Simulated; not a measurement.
## Run report: Ga8N7 (charge +3), nudged elastic band (part 1 of 2)

The run: nudged elastic band of Ga8N7 (defect cell, 15 atoms in the cell, total charge +3). Method and program: DFT PBEsol, scalar-relativistic, plane waves, PAW, no spin polarisation.

The structure derives from an entry of the Crystallography Open Database. It belongs to a series of runs on one base structure; here: band between the two ends. Figures and captions count atoms from 1; the log counts them from 0 in places.

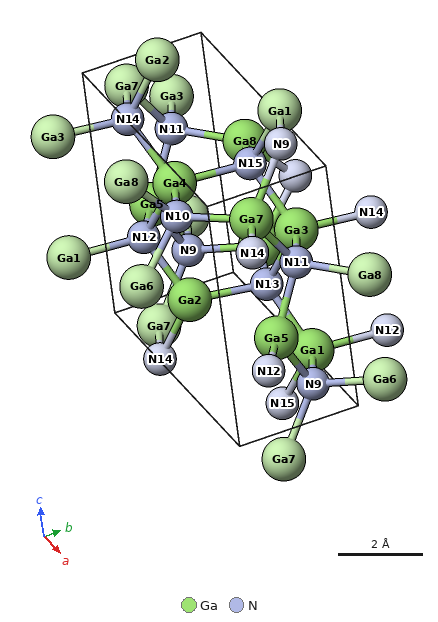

*The starting structure (ball-and-stick view of the cell of the calculation, seen slightly off an axis; neighbours outside the cell are drawn fainter; atoms are numbered from 1 in the order of the input).*

Near neighbours in the crystal (not all of them lie inside the picture): Ga has 4 N at 1.91 to 1.96 Å; Ga has 3 N at 1.85 to 1.91 Å; N has 4 Ga at 1.85 to 1.96 Å.

## The input
```yaml
crystal:
  lattice:
    - [1.5912892447, -2.7561938213, 5.1854260772]
    - [1.5912892447, -2.7561938213, -5.1854260772]
    - [3.1825784893, 5.5123876426, 0.0]
  atoms:
    - { symbol: Ga, position: [0.8316706374, 0.8335539083, 0.1652245457] }
    - { symbol: Ga, position: [0.2991042962, 0.3612104773, 0.1603147735] }
    - { symbol: Ga, position: [0.8353358453, 0.8353535835, 0.6703836525] }
    - { symbol: Ga, position: [0.335030069, 0.3350478072, 0.6703836525] }
    - { symbol: Ga, position: [0.9611071908, 0.4474388592, 0.3548787192] }
    - { symbol: Ga, position: [0.40743986, 0.8937715284, 0.3548787192] }
    - { symbol: Ga, position: [0.9178642954, 0.4129355052, 0.8307998006] }
    - { symbol: Ga, position: [0.4052769799, 0.8864839086, 0.7917608885] }
    - { symbol: "N", position: [0.0193205591, 0.6434879915, 0.1628085506] }
    - { symbol: "N", position: [0.5254375253, 0.1521486339, 0.6685141689] }
    - { symbol: "N", position: [0.016365535, 0.6430766435, 0.6685141689] }
    - { symbol: "N", position: [0.103853606, 0.2257874833, 0.3348033963] }
    - { symbol: "N", position: [0.609015913, 0.7309497903, 0.3348033963] }
    - { symbol: "N", position: [0.1056832291, 0.2229007849, 0.828584014] }
    - { symbol: "N", position: [0.6062581786, 0.7304227081, 0.8366808867] }
total_charge: 3
basis:
  ecutwfc: 420
kpoints:
  mp_grid: { grid: [4, 4, 4] }
hamiltonian:
  xc: pbesol
scf:
  occupations: { method: gaussian, width: 0.05 }
output:
  forces: true
neb:
  images: 1
  f_tol: 0.05
  max_iterations: 60
  order_check: false
  final_atoms:
    - { symbol: Ga, position: [0.802561111, 0.7888927613, 0.1451212081] }
    - { symbol: Ga, position: [0.3562284468, 0.3425600971, 0.1451212081] }
    - { symbol: Ga, position: [0.8370644715, 0.8321357391, 0.6692002106] }
    - { symbol: Ga, position: [0.3635160527, 0.3447229522, 0.7082390049] }
    - { symbol: Ga, position: [0.8887895854, 0.4508957767, 0.3396853621] }
    - { symbol: Ga, position: [0.4164461189, 0.9183293743, 0.3347754932] }
    - { symbol: Ga, position: [0.9149521892, 0.4149699565, 0.8296163748] }
    - { symbol: Ga, position: [0.4146464183, 0.9146641856, 0.8296163748] }
    - { symbol: "N", position: [0.024212569, 0.6461464006, 0.1651966632] }
    - { symbol: "N", position: [0.5195773477, 0.1437417946, 0.6633191423] }
    - { symbol: "N", position: [0.0270992156, 0.644316873, 0.6714160887] }
    - { symbol: "N", position: [0.5190502626, 0.1409840942, 0.1651966632] }
    - { symbol: "N", position: [0.6065119958, 0.7306794077, 0.3371914035] }
    - { symbol: "N", position: [0.0978513555, 0.2245624877, 0.8314857346] }
    - { symbol: "N", position: [0.6069232469, 0.7336343791, 0.8314857346] }
  climbing: immediate
```

Machine: 4 threads of Intel Xeon @ 2.50GHz (Skylake/Cascade Lake), 16 GiB of memory available, shared host.

Launch command:
```bash
dft run input.yaml --threads 4 --pin off --max-ram 9216MiB --backend cpu --events-out ev --progress --plain --runs-dir out
```

## Log
```
Warning: neb: disabling space-group detection — the band's intermediate images generally break the endpoint symmetry, so no spatial operation reduces the k-mesh or symmetrises the density, except that a semilocal band can use its path's symmetry ahead of convergence; time reversal is kept, so that k and −k are solved as one point where they differ and the mesh holds both, and exact exchange and, on two spinor components, a DFT+U term hold to it where the run has them: on two components no moment then forms, and a state that bears one, which a typed moment (crystal.atoms[].spin; refused beside efield: under a hybrid functional) reaches, can lie lower, under hf by electronvolts; crystal.symmetry.detect: false (a key that needs symmetry detection or time reversal refuses this as the deck is read) with time_reversal: false beside it drops time reversal too
Engine: dft, x86_64-unknown-linux-gnu
Pseudopotentials: kind: paw
Pseudopotential: Ga, paw, valence charge 13, recommended cutoff 420 eV (normal), Ga.paw
Pseudopotential: N, paw, valence charge 5, recommended cutoff 420 eV (normal), N.paw
Functional definition: PBEsol
  exchange = pbesol_x
  correlation = pbesol_c
NEB image 0
Crystal: 15 atoms, lattice volume = 181.942 Å³
Basis set: ecut = 420 eV, 3577 PW (Γ), exchange–correlation on 90×90×90 points (8 copies of the dense FFT grid, shifted against one another)
Bands: 83, of which v1, the nominal top of the filled ones, is band 68 counted from 1 (67 counted from 0)
Symmetry: 1 space group operations
k-points: 36 of 64 (time reversal used)
Non-local potential: Ga, projectors of the file, l = 0: 2, l = 1: 2, l = 2: 3, l = 3: 1
Non-local potential: N, projectors of the file, l = 0: 2, l = 1: 2, l = 2: 1
PAW form: soft (Blöchl's): semilocal exchange-correlation on the pseudo side does not see the compensation charge
PAW frozen core: Ga, regenerated for the run's functional, and the local potential with it (the file was generated under x = pbe(κ = 0.804, μ = 0.2195149727645171), c = pbe(β = 0.06672455060314922))
PAW frozen core: N, regenerated for the run's functional, and the local potential with it (the file was generated under x = pbe(κ = 0.804, μ = 0.2195149727645171), c = pbe(β = 0.06672455060314922))
PAW one-centre angular grid: Ga, 590 points (default); XC on 64 Gauss nodes
PAW one-centre angular grid: N, 110 points (default); XC on 64 Gauss nodes
Initial density: superposition of atomic densities (neutral atoms scaled as one to the charged cell's electrons: chi_scale 0, normalization atom), corrected by the library's trained network
Initial wavefunctions: pseudopotential atomic-orbital guess
Functional: x = pbesol(κ = 0.804, μ = 0.12345679012345678), c = pbesol(β = 0.046)
SCF iter   1: F=—  HF=-32637.333894 eV  |F-HF|=—  |Δ(HF+E_count)|=         —  Δρ=9.70e-2  dr2=1.46e1  ethr=1.77e-3  ⟨swp⟩=5.9  Hψ=10678  notcnv=0  defer=99
preconditioner: auto → Resta (q_TF=auto, 2.599 Å⁻¹)  ε∞=4.1  [insulator: Δε(μ)=1.372 eV  Ē_g=18.201 eV  σ=0.050 eV  W_gap=1.00  n_scr=58 (ndim 8)  ℏωp=32.1 eV  f_vac=0.004  D(μ)=0.00/eV (n_scr^D=0)  ε∞_Penn≈4.1]
SCF iter   2: F=—  HF=-32632.274381 eV  |F-HF|=—  |Δ(HF+E_count)|=    5.06e0  Δρ=3.48e-2  dr2=3.66e0  ethr=1.77e-3  ⟨swp⟩=3.0  Hψ=6312  notcnv=0  defer=310
SCF iter   3: F=—  HF=-32630.798494 eV  |F-HF|=—  |Δ(HF+E_count)|=    1.48e0  Δρ=1.41e-2  dr2=6.25e-1  ethr=1.77e-3  ⟨swp⟩=3.1  Hψ=5490  notcnv=0  defer=310
SCF iter   4: F=—  HF=-32630.608862 eV  |F-HF|=—  |Δ(HF+E_count)|=   1.90e-1  Δρ=8.37e-3  dr2=8.44e-2  ethr=4.60e-4  ⟨swp⟩=2.4  Hψ=5761  notcnv=0  defer=337
SCF iter   5: F=—  HF=-32630.623035 eV  |F-HF|=—  |Δ(HF+E_count)|=   1.42e-2  Δρ=1.43e-3  dr2=9.43e-3  ethr=6.20e-5  ⟨swp⟩=3.2  Hψ=5398  notcnv=0  defer=335
SCF iter   6: F=—  HF=-32630.622651 eV  |F-HF|=—  |Δ(HF+E_count)|=   3.84e-4  Δρ=4.89e-4  dr2=4.05e-4  ethr=6.93e-6  ⟨swp⟩=2.0  Hψ=4463  notcnv=0  defer=335
SCF iter   7: F=—  HF=-32630.622794 eV  |F-HF|=—  |Δ(HF+E_count)|=   1.43e-4  Δρ=3.64e-4  dr2=1.39e-4  ethr=2.98e-7  ⟨swp⟩=2.0  Hψ=5102  notcnv=0  defer=335
SCF iter   8: F=—  HF=-32630.622683 eV  |F-HF|=—  |Δ(HF+E_count)|=   1.11e-4  Δρ=8.71e-5  dr2=1.33e-5  ethr=1.03e-7  ⟨swp⟩=2.0  Hψ=5099  notcnv=0  defer=335
SCF iter   9: F=—  HF=-32630.622714 eV  |F-HF|=—  |Δ(HF+E_count)|=   3.04e-5  Δρ=2.65e-5  dr2=1.50e-6  ethr=9.75e-9  ⟨swp⟩=2.9  Hψ=5937  notcnv=0  defer=335
SCF iter  10: F=-32630.622714 eV  HF=-32630.622714 eV  |F-HF|=3.63e-8  |Δ(HF+E_count)|=   2.62e-7  Δρ=6.47e-6  dr2=7.72e-8  ethr=7.35e-11  ⟨swp⟩=3.0  Hψ=12355  notcnv=0
SCF 1 converged in 10 iterations: F = -32630.622714 eV  dr2 = 7.72e-8
  greatest PAW one-centre occupation: 0.995 electrons in one spin orbital (limit 2), on the Ga atom at site 4 (counted from 0), in its partial waves of l = 2
NSCF: frozen V_eff on 36 k-points
NEB image 2
SCF iter   1: F=—  HF=-32637.334029 eV  |F-HF|=—  |Δ(HF+E_count)|=         —  Δρ=9.70e-2  dr2=1.46e1  ethr=1.77e-3  ⟨swp⟩=6.0  Hψ=10684  notcnv=0  defer=100
SCF iter   2: F=—  HF=-32632.274382 eV  |F-HF|=—  |Δ(HF+E_count)|=    5.06e0  Δρ=3.48e-2  dr2=3.66e0  ethr=1.77e-3  ⟨swp⟩=3.0  Hψ=6316  notcnv=0  defer=310
SCF iter   3: F=—  HF=-32630.798498 eV  |F-HF|=—  |Δ(HF+E_count)|=    1.48e0  Δρ=1.41e-2  dr2=6.25e-1  ethr=1.77e-3  ⟨swp⟩=3.1  Hψ=5491  notcnv=0  defer=310
SCF iter   4: F=—  HF=-32630.608853 eV  |F-HF|=—  |Δ(HF+E_count)|=   1.90e-1  Δρ=8.37e-3  dr2=8.44e-2  ethr=4.60e-4  ⟨swp⟩=2.4  Hψ=5760  notcnv=0  defer=337
SCF iter   5: F=—  HF=-32630.623030 eV  |F-HF|=—  |Δ(HF+E_count)|=   1.42e-2  Δρ=1.43e-3  dr2=9.43e-3  ethr=6.20e-5  ⟨swp⟩=3.2  Hψ=5396  notcnv=0  defer=335
SCF iter   6: F=—  HF=-32630.622639 eV  |F-HF|=—  |Δ(HF+E_count)|=   3.91e-4  Δρ=4.88e-4  dr2=4.04e-4  ethr=6.93e-6  ⟨swp⟩=2.0  Hψ=4461  notcnv=0  defer=335
SCF iter   7: F=—  HF=-32630.622782 eV  |F-HF|=—  |Δ(HF+E_count)|=   1.44e-4  Δρ=3.64e-4  dr2=1.39e-4  ethr=2.97e-7  ⟨swp⟩=2.0  Hψ=5102  notcnv=0  defer=335
SCF iter   8: F=—  HF=-32630.622676 eV  |F-HF|=—  |Δ(HF+E_count)|=   1.06e-4  Δρ=8.71e-5  dr2=1.33e-5  ethr=1.03e-7  ⟨swp⟩=2.0  Hψ=5099  notcnv=0  defer=335
SCF iter   9: F=—  HF=-32630.622714 eV  |F-HF|=—  |Δ(HF+E_count)|=   3.74e-5  Δρ=2.65e-5  dr2=1.50e-6  ethr=9.75e-9  ⟨swp⟩=2.9  Hψ=5920  notcnv=0  defer=335
SCF iter  10: F=-32630.622714 eV  HF=-32630.622714 eV  |F-HF|=3.37e-8  |Δ(HF+E_count)|=   2.60e-7  Δρ=6.41e-6  dr2=7.65e-8  ethr=7.35e-11  ⟨swp⟩=3.0  Hψ=12366  notcnv=0
SCF 2 converged in 10 iterations: F = -32630.622714 eV  dr2 = 7.65e-8
  greatest PAW one-centre occupation: 0.995 electrons in one spin orbital (limit 2), on the Ga atom at site 1 (counted from 0), in its partial waves of l = 2
NSCF: frozen V_eff on 36 k-points
NEB end point (image 0): max|allowed force component| = 1.485e-2 eV/Å (the criterion of neb.relax_end_points is 1.000e-2)
NEB end point (image 2): max|allowed force component| = 1.485e-2 eV/Å (the criterion of neb.relax_end_points is 1.000e-2)
NEB image 1
SCF iter   1: F=—  HF=-32626.140377 eV  |F-HF|=—  |Δ(HF+E_count)|=         —  Δρ=9.73e-2  dr2=1.31e1  ethr=1.77e-3  ⟨swp⟩=5.9  Hψ=12347  notcnv=0  defer=59
preconditioner: auto → Resta (q_TF=auto, 2.599 Å⁻¹)  ε∞=4.2  [insulator: Δε(μ)=0.064 eV  Ē_g=17.903 eV  σ=0.050 eV  W_gap=0.60  n_scr=58 (ndim 8)  ℏωp=32.1 eV  f_vac=0.001  D(μ)=0.87/eV (n_scr^D=0)  ε∞_Penn≈4.2]
SCF iter   2: F=—  HF=-32621.540122 eV  |F-HF|=—  |Δ(HF+E_count)|=    4.60e0  Δρ=3.40e-2  dr2=2.91e0  ethr=1.77e-3  ⟨swp⟩=3.0  Hψ=6315  notcnv=0  defer=310
SCF iter   3: F=—  HF=-32620.360881 eV  |F-HF|=—  |Δ(HF+E_count)|=    1.18e0  Δρ=1.40e-2  dr2=5.88e-1  ethr=1.77e-3  ⟨swp⟩=2.7  Hψ=5391  notcnv=0  defer=310
SCF iter   4: F=—  HF=-32620.216299 eV  |F-HF|=—  |Δ(HF+E_count)|=   1.45e-1  Δρ=7.66e-3  dr2=9.57e-2  ethr=4.32e-4  ⟨swp⟩=2.5  Hψ=6198  notcnv=0  defer=303
SCF iter   5: F=—  HF=-32620.235334 eV  |F-HF|=—  |Δ(HF+E_count)|=   1.90e-2  Δρ=3.93e-3  dr2=2.81e-2  ethr=7.03e-5  ⟨swp⟩=2.1  Hψ=5372  notcnv=0  defer=303
SCF iter   6: F=—  HF=-32620.223963 eV  |F-HF|=—  |Δ(HF+E_count)|=   1.14e-2  Δρ=1.32e-3  dr2=4.30e-3  ethr=2.06e-5  ⟨swp⟩=2.0  Hψ=5377  notcnv=0  defer=303
SCF iter   7: F=—  HF=-32620.224316 eV  |F-HF|=—  |Δ(HF+E_count)|=   3.53e-4  Δρ=1.04e-3  dr2=1.92e-3  ethr=3.16e-6  ⟨swp⟩=2.0  Hψ=5137  notcnv=0  defer=303
SCF iter   8: F=—  HF=-32620.223910 eV  |F-HF|=—  |Δ(HF+E_count)|=   4.06e-4  Δρ=3.41e-4  dr2=2.20e-4  ethr=1.41e-6  ⟨swp⟩=2.0  Hψ=4846  notcnv=0  defer=303
SCF iter   9: F=—  HF=-32620.223866 eV  |F-HF|=—  |Δ(HF+E_count)|=   4.34e-5  Δρ=7.34e-5  dr2=1.20e-5  ethr=1.62e-7  ⟨swp⟩=2.6  Hψ=5254  notcnv=0  defer=303
SCF iter  10: F=—  HF=-32620.223886 eV  |F-HF|=—  |Δ(HF+E_count)|=   2.02e-5  Δρ=2.13e-5  dr2=5.70e-7  ethr=8.80e-9  ⟨swp⟩=2.0  Hψ=5059  notcnv=0  defer=303
SCF iter  11: F=—  HF=-32620.223886 eV  |F-HF|=—  |Δ(HF+E_count)|=   1.77e-7  Δρ=7.54e-6  dr2=1.08e-7  ethr=7.35e-11  ⟨swp⟩=5.0  Hψ=10718  notcnv=0
SCF iter  12: F=-32620.223886 eV  HF=-32620.223886 eV  |F-HF|=5.38e-10  |Δ(HF+E_count)|=   6.00e-9  Δρ=1.86e-6  dr2=6.26e-9  ethr=7.35e-11  ⟨swp⟩=4.0  Hψ=10481  notcnv=0
SCF 3 converged in 12 iterations: F = -32620.223886 eV  dr2 = 6.26e-9
  greatest PAW one-centre occupation: 0.995 electrons in one spin orbital (limit 2), on the Ga atom at site 7 (counted from 0), in its partial waves of l = 2
NEB iter   1: max|band force component| = 3.557e1 eV/Å  barrier→ = 10.3988 eV  barrier← = 10.3988 eV  CI = image 1  Δτ_max = 0.1644 Å  (32 SCF iters)
NEB image 1
Initial density: handed on by an earlier stage of this run
Initial wavefunctions: those handed on with the density
iter 1 solved again at ethr=1.09e-3 eV; its pass at ethr=3.10e-3 eV (dr2=1.48e0 eV) is discarded
SCF iter   1: F=—  HF=-32627.038757 eV  |F-HF|=—  |Δ(HF+E_count)|=         —  Δρ=3.90e-2  dr2=1.49e0  ethr=1.09e-3  ⟨swp⟩=2.9  Hψ=12840  notcnv=0
preconditioner: auto → Resta (q_TF=auto, 2.599 Å⁻¹)  ε∞=5.2  [insulator: Δε(μ)=0.108 eV  Ē_g=15.732 eV  σ=0.050 eV  W_gap=0.87  n_scr=58 (ndim 8)  ℏωp=32.1 eV  f_vac=0.012  D(μ)=0.32/eV (n_scr^D=0)  ε∞_Penn≈5.2]
SCF iter   2: F=—  HF=-32626.683944 eV  |F-HF|=—  |Δ(HF+E_count)|=   3.55e-1  Δρ=1.96e-2  dr2=3.71e-1  ethr=1.09e-3  ⟨swp⟩=2.7  Hψ=6057  notcnv=0
SCF iter   3: F=—  HF=-32626.605917 eV  |F-HF|=—  |Δ(HF+E_count)|=   7.80e-2  Δρ=8.76e-3  dr2=1.07e-1  ethr=2.73e-4  ⟨swp⟩=2.2  Hψ=5973  notcnv=0  defer=317
SCF iter   4: F=—  HF=-32626.592026 eV  |F-HF|=—  |Δ(HF+E_count)|=   1.39e-2  Δρ=1.35e-3  dr2=3.40e-3  ethr=7.88e-5  ⟨swp⟩=2.0  Hψ=5355  notcnv=0  defer=330
SCF iter   5: F=—  HF=-32626.593428 eV  |F-HF|=—  |Δ(HF+E_count)|=   1.40e-3  Δρ=8.76e-4  dr2=1.46e-3  ethr=2.50e-6  ⟨swp⟩=2.0  Hψ=5092  notcnv=0  defer=330
SCF iter   6: F=—  HF=-32626.593279 eV  |F-HF|=—  |Δ(HF+E_count)|=   1.49e-4  Δρ=1.61e-4  dr2=5.65e-5  ethr=1.08e-6  ⟨swp⟩=2.1  Hψ=4858  notcnv=0  defer=330
SCF iter   7: F=—  HF=-32626.593315 eV  |F-HF|=—  |Δ(HF+E_count)|=   3.55e-5  Δρ=1.22e-4  dr2=3.18e-5  ethr=4.15e-8  ⟨swp⟩=2.0  Hψ=5136  notcnv=0  defer=330
SCF iter   8: F=—  HF=-32626.593310 eV  |F-HF|=—  |Δ(HF+E_count)|=   4.74e-6  Δρ=3.43e-5  dr2=2.67e-6  ethr=2.34e-8  ⟨swp⟩=2.1  Hψ=5040  notcnv=0  defer=330
SCF iter   9: F=—  HF=-32626.593310 eV  |F-HF|=—  |Δ(HF+E_count)|=   3.08e-8  Δρ=1.84e-5  dr2=6.73e-7  ethr=1.96e-9  ⟨swp⟩=2.0  Hψ=5052  notcnv=0  defer=330
SCF iter  10: F=-32626.593310 eV  HF=-32626.593310 eV  |F-HF|=6.84e-9  |Δ(HF+E_count)|=   6.57e-8  Δρ=5.37e-6  dr2=6.27e-8  ethr=7.35e-11  ⟨swp⟩=3.0  Hψ=11577  notcnv=0
SCF 4 converged in 10 iterations: F = -32626.593310 eV  dr2 = 6.27e-8
NEB iter   2: max|band force component| = 1.080e1 eV/Å  barrier→ = 4.0294 eV  barrier← = 4.0294 eV  CI = image 1  Δτ_max = 0.1950 Å  (10 SCF iters)
[... from here on the SCF iterations and repeated set-up lines of each step are left out, up to the last step ...]
NEB image 1
SCF 5 converged in 10 iterations: F = -32627.703049 eV  dr2 = 9.61e-8
NEB iter   3: max|band force component| = 5.610e0 eV/Å  barrier→ = 2.9197 eV  barrier← = 2.9197 eV  CI = image 1  Δτ_max = 0.1599 Å  (10 SCF iters)
NEB image 1
SCF 6 converged in 10 iterations: F = -32628.170523 eV  dr2 = 4.21e-8
NEB iter   4: max|band force component| = 2.947e0 eV/Å  barrier→ = 2.4522 eV  barrier← = 2.4522 eV  CI = image 1  Δτ_max = 0.1979 Å  (10 SCF iters)
NEB image 1
SCF 7 converged in 10 iterations: F = -32628.432116 eV  dr2 = 3.52e-8
NEB iter   5: max|band force component| = 2.252e0 eV/Å  barrier→ = 2.1906 eV  barrier← = 2.1906 eV  CI = image 1  Δτ_max = 0.0922 Å  (10 SCF iters)
NEB image 1
SCF 8 converged in 9 iterations: F = -32628.506027 eV  dr2 = 2.84e-8
NEB iter   6: max|band force component| = 1.364e0 eV/Å  barrier→ = 2.1167 eV  barrier← = 2.1167 eV  CI = image 1  Δτ_max = 0.1020 Å  (9 SCF iters)
NEB image 1
SCF 9 converged in 9 iterations: F = -32628.685152 eV  dr2 = 5.75e-8
NEB iter   7: max|band force component| = 6.593e-1 eV/Å  barrier→ = 1.9376 eV  barrier← = 1.9376 eV  CI = image 1  Δτ_max = 0.0504 Å  (9 SCF iters)
NEB image 1
SCF 10 converged in 8 iterations: F = -32628.744111 eV  dr2 = 8.46e-8
NEB iter   8: max|band force component| = 4.017e-1 eV/Å  barrier→ = 1.8786 eV  barrier← = 1.8786 eV  CI = image 1  Δτ_max = 0.0722 Å  (8 SCF iters)
NEB image 1
SCF 11 converged in 9 iterations: F = -32628.752327 eV  dr2 = 1.02e-8
NEB iter   9: max|band force component| = 2.980e-1 eV/Å  barrier→ = 1.8704 eV  barrier← = 1.8704 eV  CI = image 1  Δτ_max = 0.0610 Å  (9 SCF iters)
NEB image 1
SCF 12 converged in 9 iterations: F = -32628.747141 eV  dr2 = 1.26e-8
```

Time and hardware: the PBEsol path search behind this (15 atoms in its input) took 2.9 min on 4 threads of Intel Xeon Platinum 8259CL (Skylake/Cascade Lake). The machine was shared, and the program was a development build.
